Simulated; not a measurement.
## W: 5 runs along one coordinate

System: W (I4/mmm, 1 atom in the cell).
Method: DFT r2SCAN, scalar-relativistic, plane waves, PAW, no spin polarisation.

The 5 runs differ only in the geometry, by a strain of the cell at fixed fractional positions. Against run 3, the strain is εxx = η and εyy = η. The structure derives from an entry of the Crystallography Open Database.

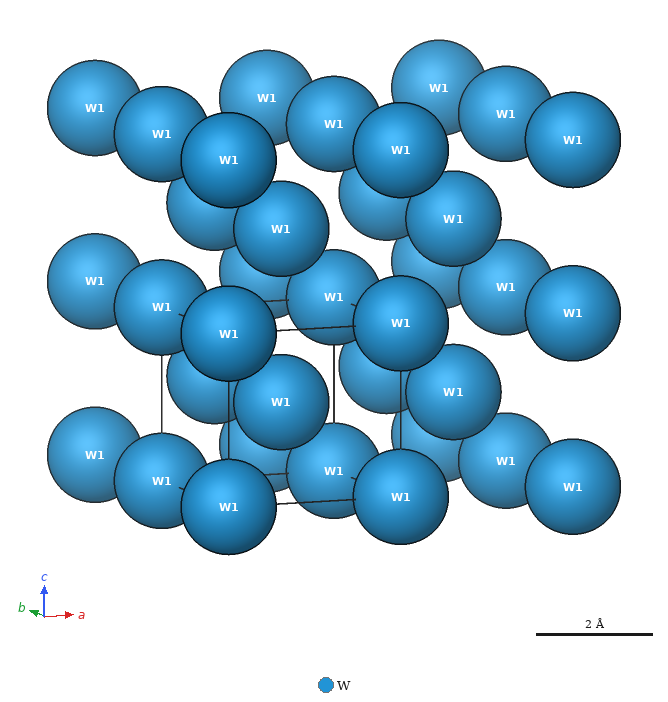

Figure 1. The structure of run 3 (spheres-only view of the cell 2 times as large as that of the calculation, set on its symmetry axes, repeated 2 × 2 × 2, seen slightly off an axis; atoms are numbered from 1 in the order of the input). An atom can appear more than once, as a periodic image.

### Input of run 3
```yaml
crystal:
  lattice:
    - [-1.5973, 1.5973, 1.517435]
    - [1.5973, -1.5973, 1.517435]
    - [1.5973, 1.5973, -1.517435]
  atoms:
    - { symbol: W, position: [0.0, 0.0, 0.0] }
basis:
  ecutwfc: 500
kpoints:
  mp_grid: { grid: [20, 20, 20] }
hamiltonian:
  xc: r2scan
scf:
  occupations: { method: gaussian, width: 0.15 }
output:
  forces: true
  stress: true
  eigenvalues: true
```

Command:
```bash
dft run input.yaml --threads 1 --pin off --max-ram 2560MiB --backend cpu --events-out ev --progress --plain --runs-dir out
```

Run 4 differs from it as follows:
```diff
-    - [-1.5973, 1.5973, 1.517435]
-    - [1.5973, -1.5973, 1.517435]
-    - [1.5973, 1.5973, -1.517435]
+    - [-1.6372325, 1.6372325, 1.517435]
+    - [1.6372325, -1.6372325, 1.517435]
+    - [1.6372325, 1.6372325, -1.517435]
```

### Results, with one run withheld

| run | strain parameter η (%) | free energy per atom, from the lowest run given (meV) | pressure (GPa) |
| --- | --- | --- | --- |
| 1 | −5.0000 | 245.75 | 53.90 |
| 2 | −2.5000 | 64.35 | 29.21 |
| 3 | 0.0000 | 0.00 | 9.62 |
| 4 | 2.5000 | ? | ? |
| 5 | 5.0000 | 138.91 | −17.98 |

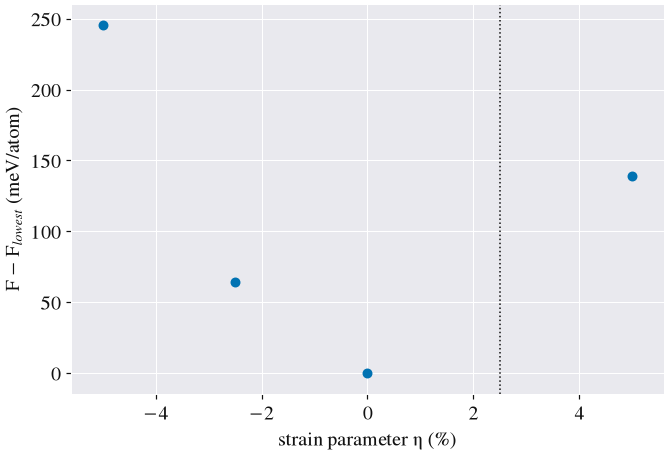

Figure 2. Free energy per atom of the runs given; the dotted line marks run 4.

Fit the runs given and predict run 4.

A quadratic polynomial in the coordinate, fitted to the 4 runs given, misses them by at most 6.08 meV per atom. With x = η + 0.6250, it reads F = 4.9954 − 20.187 x + 7.8451 x² (meV per atom). At run 4 it gives 18.52 meV per atom, and the run itself gives 30.89. The fit has its minimum at η = 0.6616 %.

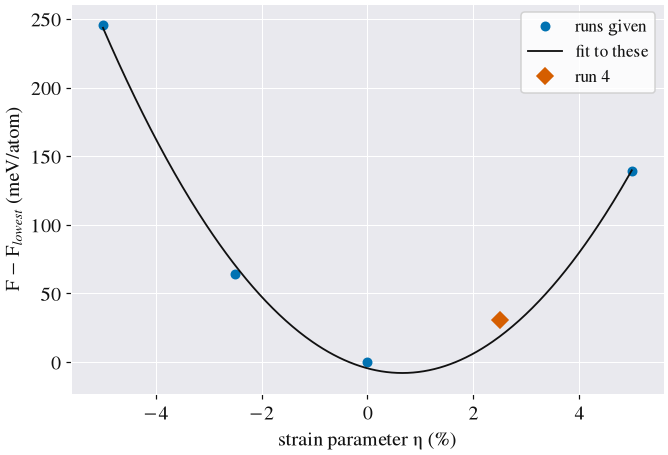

Figure 3. The fit and the withheld run.

### Output, shortened to warnings, some set-up lines, iterations and results (run 4)
```
Basis set: ecut = 500 eV, 413 PW (Γ), exchange–correlation on 96×96×96 points (64 copies of the dense FFT grid, shifted against one another)
Symmetry: 16 space group operations
k-points: 641 of 8000
Initial density: superposition of atomic densities (neutral atoms: chi_scale 0, normalization atom), corrected by the library's trained network
[...]
SCF iter   1: F=—  HF=-10397.211992 eV  |F-HF|=—  |Δ(HF+E_count)|=         —  Δρ=6.63e-3  dr2=2.20e-3  dr2_τ=4.84e-2  ethr=1.77e-3  ⟨swp⟩=5.0  Hψ=39530  notcnv=0
SCF iter   2: F=—  HF=-10397.227391 eV  |F-HF|=—  |Δ(HF+E_count)|=   1.54e-2  Δρ=3.87e-3  dr2=5.89e-4  dr2_τ=1.31e-4  ethr=1.57e-5  ⟨swp⟩=2.7  Hψ=16614  notcnv=0
SCF iter   3: F=—  HF=-10397.228089 eV  |F-HF|=—  |Δ(HF+E_count)|=   6.98e-4  Δρ=5.41e-4  dr2=1.60e-5  dr2_τ=1.12e-5  ethr=4.21e-6  ⟨swp⟩=2.9  Hψ=11133  notcnv=0
SCF iter   4: F=—  HF=-10397.228094 eV  |F-HF|=—  |Δ(HF+E_count)|=   5.28e-6  Δρ=8.25e-5  dr2=3.04e-7  dr2_τ=3.19e-7  ethr=1.14e-7  ⟨swp⟩=2.9  Hψ=11544  notcnv=0
SCF iter   5: F=-10397.228094 eV  HF=-10397.228094 eV  |F-HF|=9.76e-9  |Δ(HF+E_count)|=   9.14e-8  Δρ=1.75e-5  dr2=1.14e-8  dr2_τ=3.04e-9  ethr=2.17e-9  ⟨swp⟩=2.6  Hψ=11388  …
SCF iter   6: F=-10397.228094 eV  HF=-10397.228094 eV  |F-HF|=1.60e-10  |Δ(HF+E_count)|=   1.12e-8  Δρ=1.55e-6  dr2=9.56e-11  dr2_τ=1.99e-11  ethr=8.17e-11  ⟨swp⟩=2.2  …
SCF 1 converged in 6 iterations: F = -10397.228094 eV  dr2 = 9.56e-11
SCF converged after 6 iterations
Free energy (F): -10397.228094 eV
Harris-Foulkes:  -10397.228094 eV  (|F-HF|=1.60e-10)
Internal energy: -10397.223778 eV  (E = F + TS)
E sigma→0 (E₀):  -10397.225936 eV
Entropy (-TS):   -0.004317 eV (-4.317 meV/atom)
Fermi energy:    21.823313 eV
--- Per-component energies (eV) ---
  E_band       = -104.847875
  E_kinetic    = 449.673035
  E_local      = -617.834545  (includes V_loc(G=0)·N_el)
  E_nonlocal   = 0.892123
  E_hartree    = 220.761193
  E_xc         = -248.742196
  E_vxc        = -259.437793  (∫ρ·V_xc dr)
  E_paw        = -8593.030559  (= ΣΔE_a)
  E_vpaw       = -133.037945  (= ΣTr[D̂ρ^β])
  E_aug_tail   = -0.000048  (compensation charges beyond the density's cutoff)
  E_vtau       = 13.374976  (kinetic-family band-sum trace: ∫τ·v_τ [+ j·A + Jᵃ·Aᵃ] dr)
  E_ewald      = -1608.354832
  E_core_change = -0.587949  (= ΣΔE_core)
  E_smearing   = -0.004317  (= −TS)
  E_closure    = 0.000000  (closes the sum)
  Σ components = -10397.228094   (vs F -10397.228094, Δ=0.00e0)
--- Forces (eV/Å), atoms counted from 1 ---
  atom   1  W      0.00000000     0.00000000     0.00000000
  max |Σ_I F_I| component: 4.93e-32 eV/Å
--- Stress (GPa, compression-positive) ---
      -14.584036       0.000000       0.000000
        0.000000     -14.584036      -0.000000
        0.000000      -0.000000      11.522243
  P = ⅓ Tr σ = -5.8819 GPa (-58.819 kbar)
```

Notes: Spin–orbit coupling is left out, which matters for W.

Timing: 5 timed runs behind this (r2SCAN single point) took 3.5 to 9.7 s of wall time each (median 8.5 s), on one thread of Intel Xeon Platinum 8488C (Sapphire Rapids). The hosts were shared with other jobs. The program was a development build.
